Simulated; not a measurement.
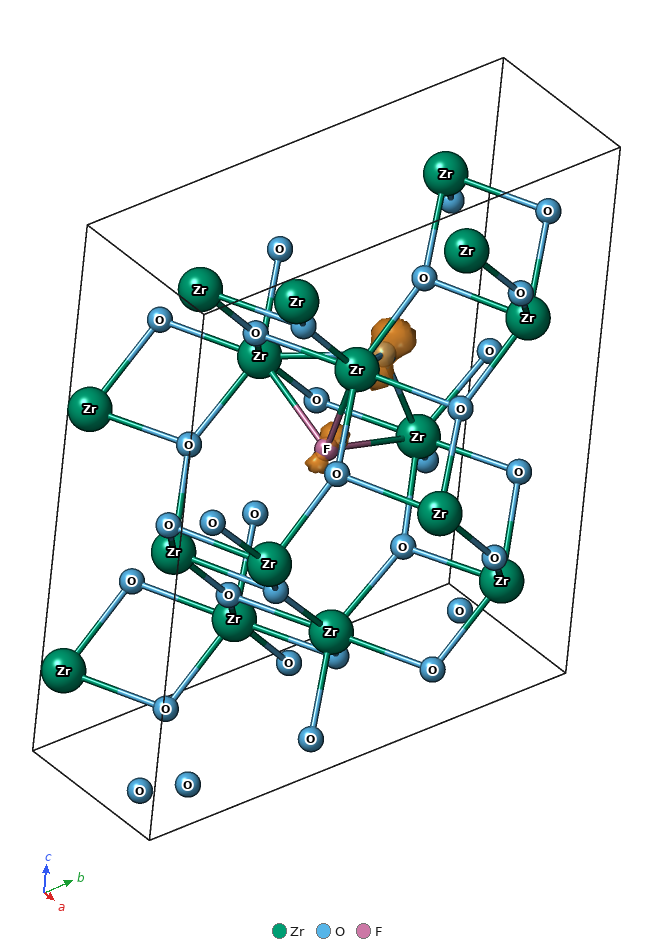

*Interstitial F in ZrO2 (48-site supercell, relaxed). Density of the Kohn–Sham states between +0.47 and +0.55 eV from the Fermi level (set midway between the highest filled and lowest empty level), scaled to one electron: orange surface at 0.3 1/Å³, in the supercell (defect at the centre) seen slightly off an axis.*

Host space group I4_1/amd; k mesh 2×2×1, Gaussian smearing of 0.05 eV; spin-polarised. The F atom has relaxed 1.3 Å away from where it was put; distances are from its end position. The host cell comes from a database of computed structures, not from a measurement. Periodic copies of the defect are only 8.3 Å apart, so its states may overlap. The defect started at one place with small seeded moments; other sites and spin states weren't tried.

Computed with DFT PBE, scalar-relativistic, plane waves, PAW.

In a PAW calculation such maps are meaningful between the atoms, not at the nuclei.

### Is this a localised defect state, and where does it sit?

The state is localised: about 95 % of it stands above the even share that like atoms far from the site hold, and about 90 % lies on the eleven atoms within 2.9 Å of the site, out of 49. The largest shares are on one O atom 2.1 Å from the site (65 %) and the F atom at the site (20 %).
- Shares are sums over atomic cells sized by the Bader volumes.
- Projected on a minimal set of atomic orbitals, a measure other than the cells, its character is O 2p (75 %) and F 2p (20 %).
- The window holds 1 spin-orbital, empty, all of one spin.
- The perfect supercell's gap on this k mesh is 3.9 eV (semilocal functionals narrow gaps, and a coarse mesh can miss the band edges).

Time and hardware: 4 timed runs behind this (inputs of 48 to 49 atoms) took 7.8 s to 4.6 min of wall time each, on 4 threads of Intel Xeon Platinum 8259CL (Skylake/Cascade Lake). Launch command: `dft run input.yaml --threads 4 --pin off --max-ram 10240MiB --backend cpu --events-out ev --progress --plain --runs-dir out`. The machines were shared, and the program was a development build.
